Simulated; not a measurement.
The input:

```
crystal:
  lattice:
    - [-3.114441798, 3.114441798, 3.114441798]
    - [3.114441798, -3.114441798, 3.114441798]
    - [3.114441798, 3.114441798, -3.114441798]
  atoms:
    - { symbol: Hg, position: [0.5, 0.5, 0.5] }
    - { symbol: Hg, position: [0.5, 0.0, 0.0] }
    - { symbol: Hg, position: [0.0, 0.0, 0.5] }
    - { symbol: Hg, position: [0.0, 0.5, 0.0] }
    - { symbol: Pt, position: [0.0, 0.0, 0.0] }
basis:
  ecutwfc: 420
kpoints:
  mp_grid: { grid: [8, 8, 8] }
  band_path:
    path:
      - [[0.0, 0.0, 0.0], [0.5, -0.5, 0.5], [0.0, 0.0, 0.5], [0.0, 0.0, 0.0], [0.25, 0.25, 0.25], [0.5, -0.5, 0.5]]
      - [[0.25, 0.25, 0.25], [0.0, 0.0, 0.5]]
    npoints: 14
hamiltonian:
  xc: pbesol
scf:
  occupations: { method: gaussian, width: 0.1 }
  n_extra_bands: 12
output:
  forces: true
  stress: true
  eigenvalues: true
  populations: true
  dos: { projected: true, de: 0.02, nscf_kmesh: { grid: [12, 12, 12] } }
  bader: true
  write_density: true
  write_potential: true
  elf: true
  volumetric_format: npy
```

Command:
```bash
dft run input.yaml --threads 1 --pin off --max-ram 2560MiB --backend cpu --events-out ev --progress --plain --runs-dir out
```

What will the band structure look like? The path is Γ–H–N–Γ–P–H|P–N.

A metal: 3 bands cross the Fermi level along this path. The last band that the electron count would fill rises to 0.12 eV above the Fermi level between N and Γ, leaving holes there, and the next band dips to 0.53 eV below it at H, holding electrons: an overlap of 0.65 eV. At P the nearest levels lie 2.25 eV below and 3.56 eV above the Fermi level.

Spin-orbit coupling is left out, which matters for Hg and Pt.

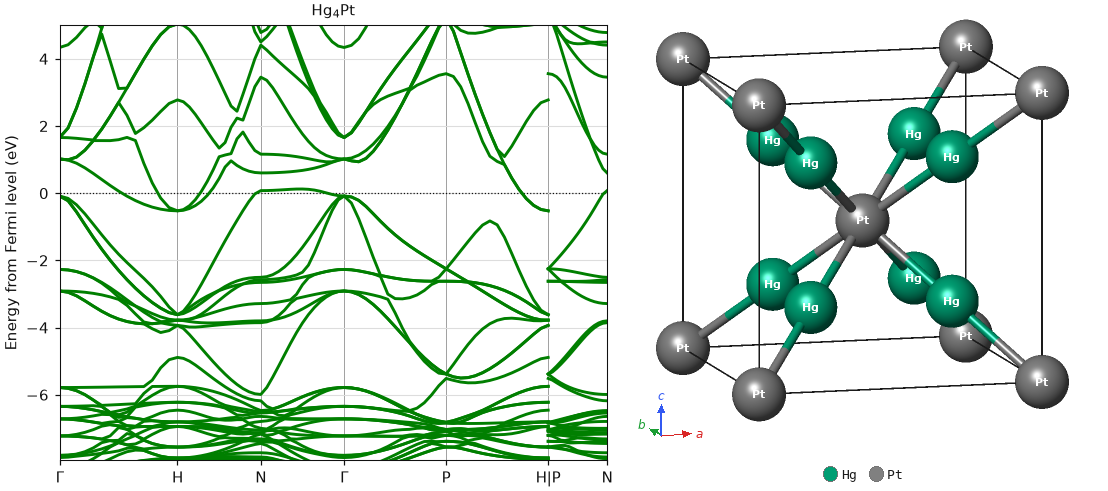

Band structure, beside the structure. Energies are counted from the Fermi level.

Time and hardware: a run of the PBEsol single point behind this (5 atoms in its input) needed 67 s on one thread of Arm Neoverse V2, with a peak memory of 0.58 GiB. The host was shared, and the program was a development build.
